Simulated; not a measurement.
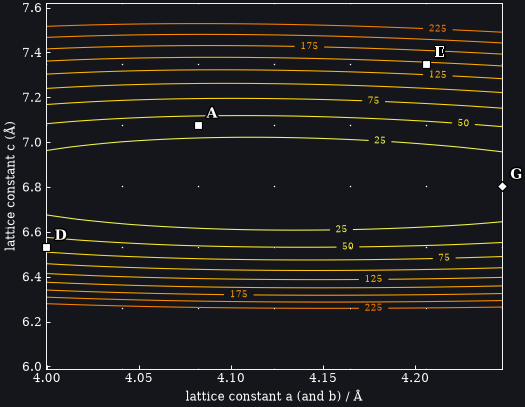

SrC2 (I4/mmm, No. 139; 3 atoms in the cell). The energy is mapped over the lattice constants a and c of the conventional cell. Coordinates scanned: (1) lattice constant a (and b); (2) lattice constant c. Nothing is relaxed (fractional coordinates fixed). The scan uses a 7 × 7 grid. Points are written as (first, second). Energies are in meV/atom, from the lowest grid point. All numbers below come from an electronic-structure code, DFT PBE, scalar-relativistic, plane waves, PAW. Settings: cutoff 520 eV, k-mesh 10×10×10, gaussian smearing 0.05 eV, no spin polarisation.

The picture shows contour lines labelled in meV/atom (none above 225), dots at the grid points, lettered points. Between grid points the surface is interpolated.

Q: What kind of point is each of A, E: minimum, saddle, maximum or slope?

A: A: on a slope; E: on a slope. (In these two coordinates alone; a stationary point may lie a little off the grid point.)

Q: Rank the lettered points by energy, lowest first.

A: G (10 meV/atom), A (39 meV/atom), D (65 meV/atom), E (147 meV/atom).

Timing: the run behind this (3 atoms in its input) took 4.4 min (wall time) on one thread of Arm Neoverse V2. Command: `dft run input.yaml --threads 1 --pin off --max-ram 2048MiB --backend cpu --events-out ev --progress --plain --runs-dir out`. The host was shared, and the program was a development build.
